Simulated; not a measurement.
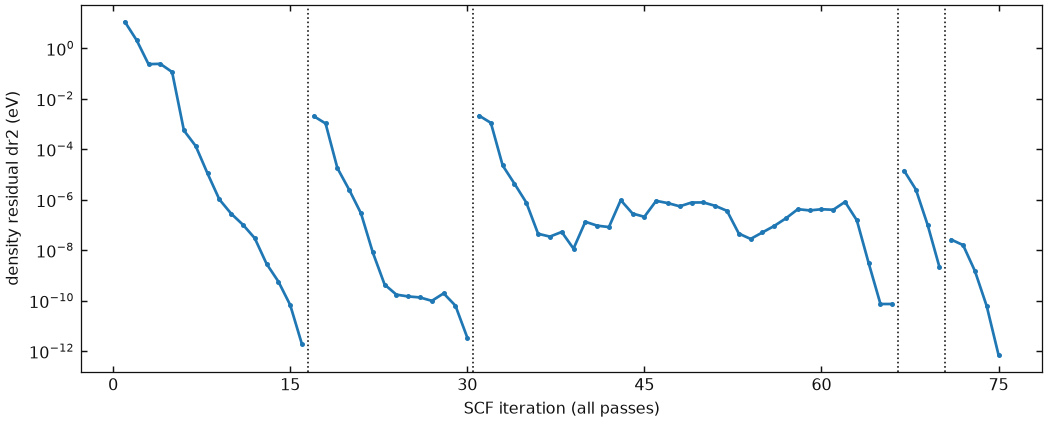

The plot shows the SCF iterations of a calculation: density residual dr2. Each stretch between dotted lines is the SCF of one geometry step of a relaxation. dr2 is the charge part; the magnetisation has a residual of its own. Pass 5 re-solves the same geometry on a plane-wave basis chosen afresh for the new cell.

BeSe (2 atoms in the cell, total charge −1), run with an electronic-structure code.

```
crystal:
  lattice:
    - [0.0, 2.573591, 2.573591]
    - [2.573591, 0.0, 2.573591]
    - [2.573591, 2.573591, 0.0]
  atoms:
    - { symbol: Be, position: [0.0, 0.0, 0.0] }
    - { symbol: Se, position: [0.25, 0.25, 0.25] }
kpoints:
  mp_grid: { grid: [6, 6, 6], shift: [0, 0, 0] }
magnetization:
  spin_polarized: true
scf:
  occupations: { method: fermi_dirac, width: 0.0241 }
hamiltonian:
  pseudopotentials: { kind: paw }
  xc: pbe
basis:
  ecutwfc: 420
total_charge: -1.0
output:
  forces: true
  stress: true
  eigenvalues: true
  write_density: true
  write_potential: true
  elf: true
  volumetric_format: npy
relax:
  max_steps: 40
  cell: {}
```

Launched with:
```bash
dft run input.yaml --threads 1 --pin off --max-ram 2560MiB --backend cpu --events-out ev --progress --plain --runs-dir out
```

**How did this run end?**

Converged, in 75 iterations in all. There are 5 passes, of 16, 14, 36, 4 and 5 iterations. In pass 3, the residual falls unevenly and jumps up by a factor of two or more 6 times on the way down. After iteration 61 the program gave up density mixing and went on by direct minimisation of the free energy. The state reached needn't be the lowest one. The relaxation met its thresholds.

Time and hardware: the run behind this (2 atoms in its input) took 21 s on one thread of Arm Neoverse V2. The host was shared with other jobs. The program was a development build.
